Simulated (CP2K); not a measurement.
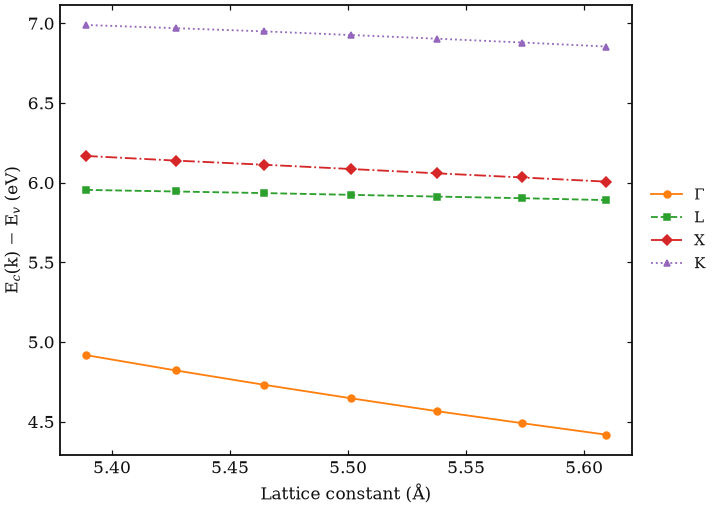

Lowest conduction level at each named k point, counted from the valence-band top at Γ.

System: rocksalt LiBr, space group Fm-3m (No. 225), 2 atoms in the primitive cell. The cell is scaled uniformly. Level of theory: PBEsol, POTENTIAL_UZH Br GTH-PBE-q7, Li GTH-PBE-q3; TZVP-MOLOPT-PBE-GTH basis, no spin polarisation, no spin-orbit coupling, 8×8×8 k mesh; code CP2K 2026.2.

**How does each level move from a = 5.389 Å to a = 5.609 Å?**

Γ falls by 0.50 eV, L falls by 0.06 eV, X falls by 0.16 eV and K falls by 0.14 eV.

**Which of these conduction levels is lowest, and does that change?**

The lowest is the one at Γ, over the whole range, so among these points the gap stays direct.

**What are the deformation potentials dE/d ln V?**

Straight lines against ln V have slopes of −4.2 eV at Γ, −0.5 eV at L, −1.3 eV at X and −1.1 eV at K.

The values:
```csv
cell,Γ (eV),L (eV),X (eV),K (eV)
a = 5.389 Å,4.92,5.95,6.17,6.99
a = 5.427 Å,4.82,5.94,6.14,6.97
a = 5.464 Å,4.73,5.93,6.11,6.95
a = 5.501 Å,4.65,5.92,6.08,6.93
a = 5.538 Å,4.57,5.91,6.06,6.90
a = 5.574 Å,4.49,5.90,6.03,6.88
a = 5.609 Å,4.42,5.89,6.01,6.85
```

The potentials were made for another functional. The basis of atomic orbitals isn't converged, which shifts gaps and empty levels. Spin-orbit coupling is left out, which matters for Br. LDA, GGA and most meta-GGA functionals understate gaps.

Time and hardware: 7 timed runs behind this (PBEsol single point; inputs of 2 atoms) took 12 to 15 s of wall time each (median 13 s), on one thread of Arm Neoverse V2. Launch command of the longest: `OMP_NUM_THREADS=1 cp2k.psmp -i libr_eos.inp -o libr_eos.out`. The hosts were shared with other jobs.
